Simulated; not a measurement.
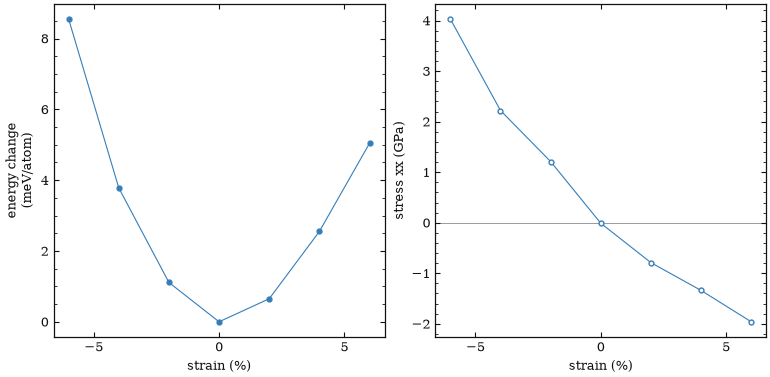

**Figure.** Energy change and stress xx against strain for GaNi, space group Pm-3m (No. 221).

The energy rises on both sides of the starting structure, which is therefore the lowest of these points. The energy change is 8.55 meV/atom at strain −6 % and 5.04 meV/atom at 6 %; the lowest computed point is at strain 0 % (0.00 meV/atom). The stress xx falls from 4.03 GPa at strain −6 % to −1.96 GPa at 6 %, and changes sign near 0 %. The solid is metallic at every point.

Calculation: energy, stress and cell of a relaxed crystal along a series of strains, atoms and what the cell freedom names relaxed within the symmetry; stress is positive in compression; plane waves with PAW datasets, Γ-centred k mesh; energies extrapolated to zero smearing. Level: PBE, no spin polarisation.

wave cutoff 420 eV; k mesh 14×14×14; occupations Gaussian; smearing width 0.1 eV; strain kind uniaxial along a; cell freedom lengths b and c free, angles held.

Cell as given: a = 2.918 Å, b = 2.918 Å, c = 2.918 Å, α = 90.00°, β = 90.00°, γ = 90.00°; 2 atoms.

Caveats: no spin polarisation, a magnetic state may lie lower.

Wall-clock times with 2 atoms in the input: PBE single point, 2.1 s; PBE cell relaxation (6 runs), 10 to 13 s each. They ran on one thread (processor not recorded). The times give a sense of scale, and aren't a controlled comparison. The program was a development build.
